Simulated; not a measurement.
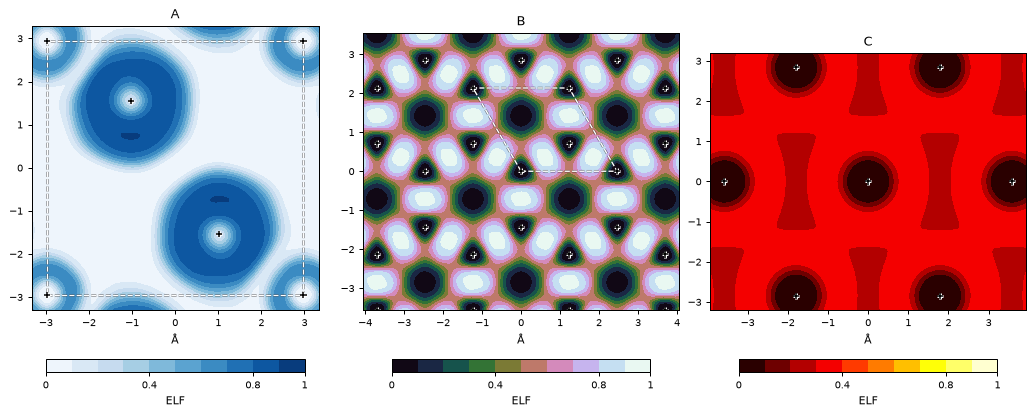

The electron localisation function of 3 systems, each on a plane through atoms (crosses mark nuclei in the plane).

Theory: DFT PBE+D3(BJ), scalar-relativistic, plane waves, PAW.

System 1: Sn, the (101) plane of the conventional cell. Space group I4/mmm; a structure from a database of computed crystals, not necessarily the ambient phase; changed on purpose from its base cell (volume × 1.06, shape and atoms relaxed); computed pressure about −3 GPa in this cell.

System 2: C, the (001) plane of the conventional cell. Space group P6₃/mmc.

```
C
1.0
     2.46498    0.00000    0.00000
    -1.23249    2.13474    0.00000
     0.00000    0.00000    6.73843
C
4
Direct
  0.00000 0.00000 0.75000
  0.00000 0.00000 0.25000
  0.33333 0.66667 0.75000
  0.66667 0.33333 0.25000
```

System 3: TiCl₃, the (100) plane of the conventional cell. Space group P-31m; a cell that goes back to a database of computed crystals (as listed there, or changed since), not necessarily the ambient phase; spin-polarised.

```xyz
8
Lattice="5.9520 0.0000 0.0000 -2.9760 5.1546 0.0000 0.0000 0.0000 5.8872" Properties=species:S:1:pos:R:3 pbc="T T T"
Ti    2.9760    1.7182    0.0000
Ti    0.0000    3.4364    0.0000
Cl    1.9596    3.3942    4.4832
Cl    1.0164    1.7605    1.4040
Cl   -1.0164    1.7605    4.4832
Cl    2.0328    0.0000    4.4832
Cl    3.9192    0.0000    1.4040
Cl   -1.9596    3.3942    1.4040
```

**Which map belongs to which system?**

Panel A is system 3, TiCl₃: the plane holds Ti and Cl. Ti–Cl (2.41 Å): the ELF peaks at about 0.85 in the valence shell of Cl, 0.8 Å from its nucleus, and is about 0.40 at the midpoint. Panel B is system 2, C: the plane holds C. C–C (1.42 Å): the ELF peaks at about 0.95 between the atoms. Panel C is system 1, Sn: the plane holds Sn. Sn–Sn (3.36 Å): the ELF is about 0.35 at the midpoint.

Wall time of the runs: PBE+D3(BJ) fixed-volume relaxation, 32 s on one thread; PBE+D3(BJ) cell relaxation (2 runs, 4 to 8 atoms), 53 to 77 s each on 1 to 2 threads. They ran on Arm Neoverse V2 or Intel Xeon at 2.7 GHz. Launch command of the longest: `dft run input.yaml --threads 2 --pin off --max-ram 5120MiB --backend cpu --events-out ev --progress --plain --runs-dir out`. This isn't a like-for-like benchmark. The hosts were shared, so the times are rough. The program was a development build.
